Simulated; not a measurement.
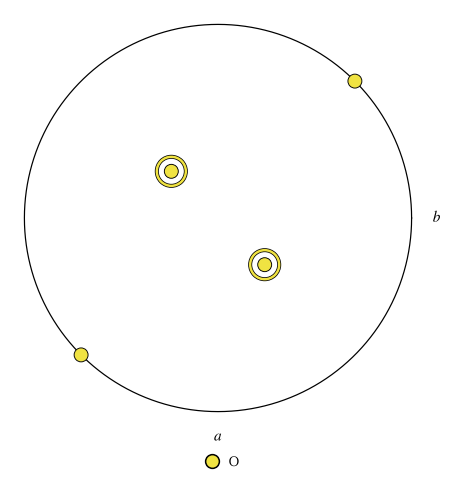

For IrO2, coordinates from a relaxation with the program, DFT PBE, scalar-relativistic, plane waves, PAW: directions from one iridium atom at (1/2, 1/2, 1/2) to its bonded neighbours, in stereographic projection down c (filled: above the plane of the page or in it, open: below). The drawing is computed from the coordinates (standard cell, symmetry found to 0.002 Å).

Neighbours are counted up to 2.53 Å for O.

```
Ir O
1.0
     4.52883    0.00000    0.00000
     0.00000    4.52883    0.00000
     0.00000    0.00000    3.17986
Ir O
2 4
Direct
  0.50000 0.50000 0.50000
  0.00000 0.00000 0.00000
  0.69158 0.69158 0.00000
  0.80842 0.19158 0.50000
  0.30842 0.30842 0.00000
  0.19158 0.80842 0.50000
```

### How many neighbours are there, and at what angles?

6: 2 O at 1.98 Å, 4 O at 2.01 Å. Angles between bonds: 75° (2×), 90° (8×), 105° (2×), 180° (3×).

### What is the site's symmetry in the crystal?

Point group mmm (D2h), order 8: three twofold axes, three mirror planes, an inversion centre. In No. 136, P4_2/mnm this is Wyckoff position 2a.

A run of the PBE cell relaxation behind this (6 atoms in its input) took 73 s of wall time on one thread of Arm Neoverse V2, with a peak memory of 0.45 GiB. Launch command: `dft run input.yaml --threads 1 --pin off --max-ram 2560MiB --backend cpu --events-out ev --progress --plain --runs-dir out`. The host was shared with other jobs. The program was a development build.
